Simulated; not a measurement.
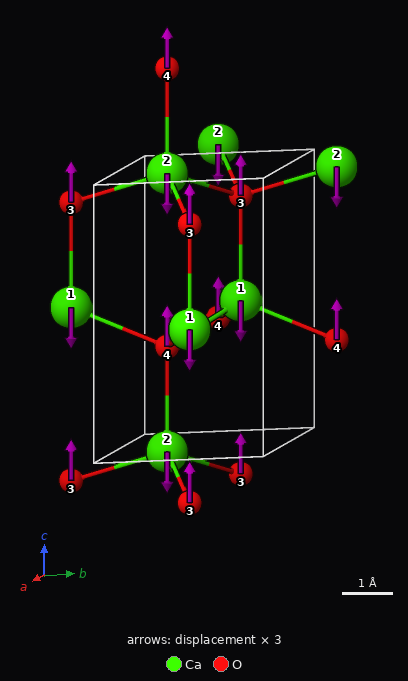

A relaxation of a crystal of CaO (a generated structure, set up in P6_3mc) (coarse preliminary run). The starting structure is drawn; purple arrows show the displacements (the part carried along by the change of the cell is left out), magnified 3 times.

The picture is a ball-and-stick view of the cell of the calculation, seen slightly off an axis.

Case: Be → Ca on all its sites, cell and atoms relaxed.

All numbers below come from DFT PBE, scalar-relativistic, plane waves, PAW. (plane-wave cutoff 420 eV; k-point mesh 6 × 6 × 4; occupations gaussian; smearing width 0.1 eV; no spin polarisation; cell and atoms relaxed; force threshold 0.05 eV/Å; at most 60 steps)

Q: Describe the change and its energy.

A: The largest moves relative to the cell, 0.29 Å, are those of Ca1, Ca2, O3 and O4. O3 goes along +c. Largest moves by element: O 0.29 Å, Ca 0.29 Å. Cell: a = b 3.503 → 4.002 Å (+14.2 %), c 5.690 → 4.812 Å (−15.4 %). Volume +10.4 %. Near-neighbour distances that change, for instance: Ca1–O3 3.541 → 2.406 Å, Ca1–Ca1 3.503 → 4.002 Å, Ca1–O3 (another image) 2.150 → 2.406 Å, Ca1–O4 2.139 → 2.311 Å. New near contacts form: Ca1–O3 (3.54 → 2.41 Å), Ca2–O4 (3.54 → 2.41 Å). Among the angles between lasting bonds that change: Ca1–O3–Ca2 109.0° → 90.0°, O3–Ca1–O4 109.0° → 90.0°, Ca2–O3–Ca2 110.0° → 120.0°. The space group (tolerance 0.01 Å) goes from P6_3mc (No. 186) to P6_3/mmc (No. 194). The energy falls by 223 meV per atom in 9 accepted moves (12 points after the start). The largest force component goes from 0.094 to 0.00047 eV/Å. Pressure: 18.76 GPa at the start and 0.02 GPa at the end. The line search rejected the trial step at point 7 of the run, counted from 0. The SCF was repeated twice at an unchanged geometry on a basis and grid sized afresh for the cell, which shifted the energy by 27.0 meV per atom at most. Cost: 42 s on 1 thread of Arm Neoverse V1, with other jobs on the host, peak memory 0.32 GiB.
